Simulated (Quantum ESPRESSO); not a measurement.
## A series of single points on YbAl₃

System: YbAl₃ (Pm-3m, 4 atoms in the cell).
Method: Kohn-Sham DFT of a periodic cell, PBEsol, SSSP 1.3 efficiency PBE, spin-polarised (Quantum ESPRESSO 7.5).

The 7 runs differ only in the geometry, by an even scaling of the cell at fixed fractional positions. The structure derives from a Materials Project entry.

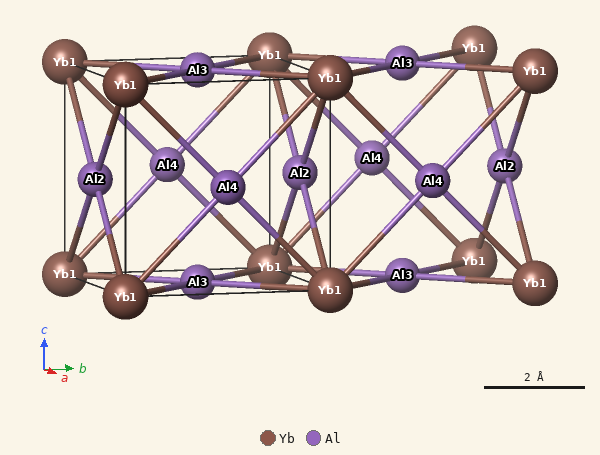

Figure 1. The structure of run 4 (ball-and-stick view of the cell of the calculation, repeated 1 × 2 × 1, seen slightly off an axis; atoms are numbered from 1 in the order of the input). An atom can appear more than once, as a periodic image.

**Input of run 4**
```
&CONTROL
  calculation = 'scf'
  prefix = 'pwscf'
  outdir = './tmp'
  pseudo_dir = './pseudo'
  tstress = .true.
  disk_io = 'nowf'
/
&SYSTEM
  ibrav = 0
  nat = 4
  ntyp = 2
  ecutwfc = 55
  ecutrho = 440
  nbnd = 27
  input_dft = 'pbesol'
  occupations = 'smearing'
  smearing = 'fd'
  degauss = 0.00367493
  nspin = 2
  starting_magnetization(1) = 0.0417
  starting_magnetization(2) = 0
/
&ELECTRONS
  conv_thr = 8d-10
  electron_maxstep = 120
  mixing_beta = 0.3
/
ATOMIC_SPECIES
Yb   173.0540 Yb.paw.z_24.atompaw.wentzcovitch.v1.2.upf
Al    26.9815 Al.pbe-n-kjpaw_psl.1.0.0.UPF
CELL_PARAMETERS angstrom
   4.2921000000    0.0000000000    0.0000000000
   0.0000000000    4.2921000000    0.0000000000
   0.0000000000    0.0000000000    4.2921000000
ATOMIC_POSITIONS crystal
Yb     0.0000000000    0.0000000000    0.0000000000
Al     0.5000000000    0.0000000000    0.5000000000
Al     0.5000000000    0.5000000000    0.0000000000
Al     0.0000000000    0.5000000000    0.5000000000
K_POINTS automatic
6 6 6 0 0 0
```

Command:
```bash
OMP_NUM_THREADS=1 mpirun -n 2 pw.x -nk 2 -in pw.in > pw.out
```

Run 2 differs from it as follows:
```diff
-   4.2921000000    0.0000000000    0.0000000000
-   0.0000000000    4.2921000000    0.0000000000
-   0.0000000000    0.0000000000    4.2921000000
+   4.2340915377    0.0000000000    0.0000000000
+   0.0000000000    4.2340915377    0.0000000000
+   0.0000000000    0.0000000000    4.2340915377
```

**Results, with one run withheld**

```csv
run,volume per atom (Å³),"free energy per atom, from the lowest run given (meV)",pressure (GPa)
1,18.581,0.00,−1.39
2,18.977,?,?
3,19.372,13.88,−4.08
4,19.767,25.46,−5.25
5,20.163,39.68,−6.26
6,20.558,56.24,−7.22
7,20.953,74.87,−8.02
```

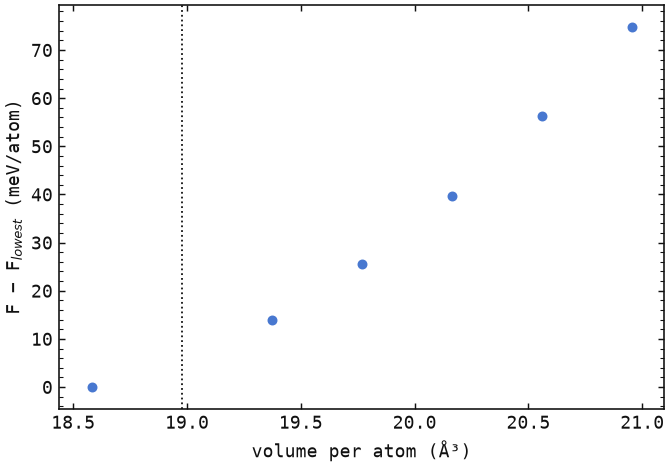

Figure 2. Free energy per atom of the runs given; the dotted line marks run 2.

Fit the runs given and predict run 2.

A cubic polynomial in V^(−2/3) (the Birch–Murnaghan form), fitted to the 6 runs given, misses them by at most 0.01 meV per atom. With x = V^(−2/3) − 0.13630 Å⁻², it reads F = 29.003 − 7544.8 x + 4.6024e+05 x² + 6.8187e+05 x³ (meV per atom). At run 2 it gives 5.28 meV per atom, and the run itself gives 5.28. The slope of the fit gives a pressure −dF/dV of −2.84 GPa there, and the run prints −2.81 GPa. The fit has no minimum inside this range.

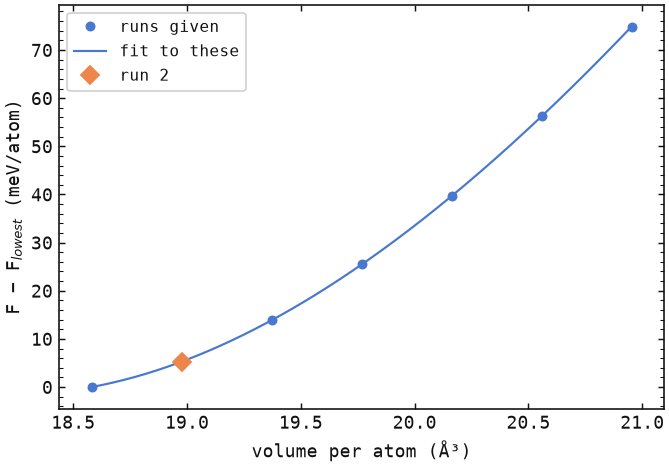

Figure 3. The fit and the withheld run.

**Some lines of the output (run 2)**
```
[...]
     total energy              =   -1118.22380892 Ry
     total energy              =   -1118.22394255 Ry
     total energy              =   -1118.22398115 Ry
     total energy              =   -1118.22398198 Ry
     total energy              =   -1118.22398742 Ry
     total energy              =   -1118.22398824 Ry
     total energy              =   -1118.22398818 Ry
     total energy              =   -1118.22398886 Ry
     total energy              =   -1118.22398887 Ry
     the Fermi energy is     9.9942 ev
!    total energy              =   -1118.22398887 Ry
     The total energy is F=E-TS. E is the sum of the following terms:
     Computing stress (Cartesian axis) and pressure
          total   stress  (Ry/bohr**3)                   (kbar)     P=      -28.11
```

Notes: Further notes kept with the run: potentials made for another functional. Points of doubt noted for this run: potentials made for another functional.

Timing: 7 timed runs behind this (PBEsol single point; inputs of 4 atoms) took 1.7 to 2.8 min of wall time each (median 2.2 min), on 2 MPI ranks of Arm Neoverse V2. The hosts were shared, so the times are rough.
